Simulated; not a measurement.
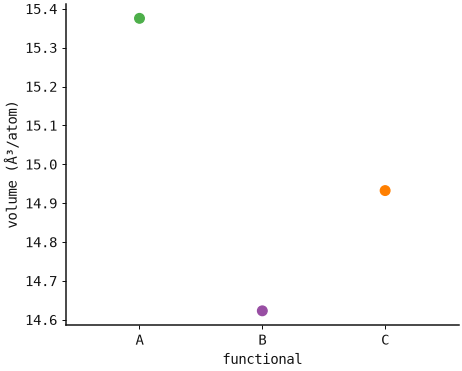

The figure shows the volume by functional for MoPt, space group Pmma (No. 51). The labels are replaced by letters. In alphabetical order the cases are: LDA; PBE; PBE+D3(BJ).

Structure:
```xyz
4
Lattice="4.4766 0.0000 0.0000 0.0000 2.7337 0.0000 0.0000 0.0000 4.9584" Properties=species:S:1:pos:R:3 pbc="T T T"
Mo    1.1192    0.0000    0.8020
Mo    3.3575    0.0000    4.1564
Pt    1.1192    1.3669    3.2861
Pt    3.3575    1.3669    1.6723
```

How it was computed, with an electronic-structure code: volume and cell lengths of one structure relaxed by several density functionals; plane waves with PAW datasets, Γ-centred k mesh. All runs: no spin polarisation.

```
       setting     value
   occupations  Gaussian
smearing width    0.1 eV
```

The space group named is that of the starting cell.

Q: Which letter stands for which functional?

A: A: PBE (15.4 Å³/atom); B: LDA (14.6 Å³/atom); C: PBE+D3(BJ) (14.9 Å³/atom).

Time and hardware: 3 of the runs behind this (inputs of 4 atoms) needed 77 to 94 s of wall time each, on one thread of Intel Xeon 6975P-C (Granite Rapids). The hosts were shared with other jobs. The program was a development build.
